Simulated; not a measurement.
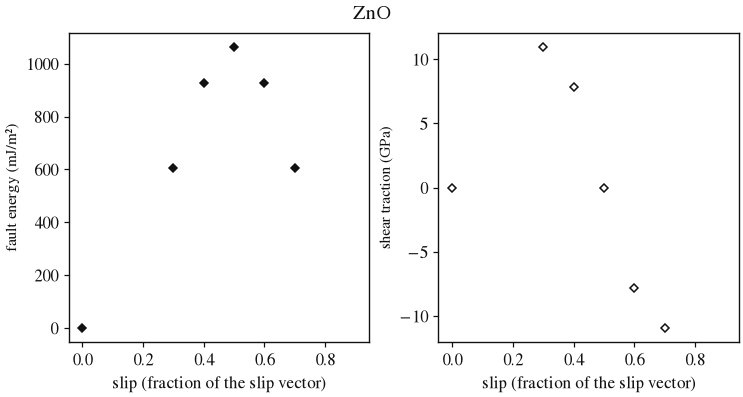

The figure shows the fault energy and shear traction against slip for ZnO, space group P6_3mc (No. 186).

Structure:
```xyz
8
Lattice="-1.6247 -2.8141 0.0000 1.6247 -2.8141 0.0000 0.0000 0.0000 10.4076" Properties=species:S:1:pos:R:3 pbc="T T T"
Zn    0.0000   -3.7521    9.4137
Zn    0.0000   -3.7521    4.2099
Zn    0.0000   -1.8760    1.6080
Zn    0.0000   -1.8760    6.8118
O     0.0000   -3.7521    0.9944
O     0.0000   -3.7521    6.1982
O     0.0000   -1.8760    3.5963
O     0.0000   -1.8760    8.8001
```

How it was computed, with an electronic-structure code: rigid slide of a crystal across a plane by tilting cell vector c, one fault a cell, unrelaxed, by plane-wave density functional theory with PAW datasets, free energies less that of the undisturbed cell; scalar-relativistic. Level: PBE, no spin polarisation.

| setting | value |
| --- | --- |
| wave cutoff | 420 eV |
| k mesh | 9×9×3 |
| occupations | Gaussian |
| smearing width | 0.05 eV |
| k shift | (0, 0, 0) (mesh steps) |
| start | as given |
| height of the cut | 0 (fraction of cell vector c) |
| slip vector | (1, 0) (multiples of cell vectors a and b) |

The points at slip 0.6, 0.7, 0.8 and 0.9 follow from computed ones by symmetry.

The points at slip 0.1, 0.2, 0.8 and 0.9 are left out of the plot. What values does the calculation give there?

```tsv
slip (fraction of the slip vector)	fault energy (mJ/m²)	shear traction (GPa)
0.1	65.9	4.16
0.2	276.1	8.69
0.8	276.1	-8.69
0.9	65.9	-4.16
```

Keep in mind: odd k mesh can miss points on the zone edge; reference crystal is not relaxed.

Time and hardware: 6 of the runs behind this (PBE single point; inputs of 8 atoms) needed 2.7 to 27 s of wall time each (median 21 s), on 2 threads of Arm Neoverse V2 or Intel Xeon 6975P-C (Granite Rapids). Launch command: `dft run input.yaml --threads 2 --pin off --max-ram 5120MiB --backend cpu --events-out ev --progress --plain --runs-dir out`. The hosts were shared, and the program was a development build.
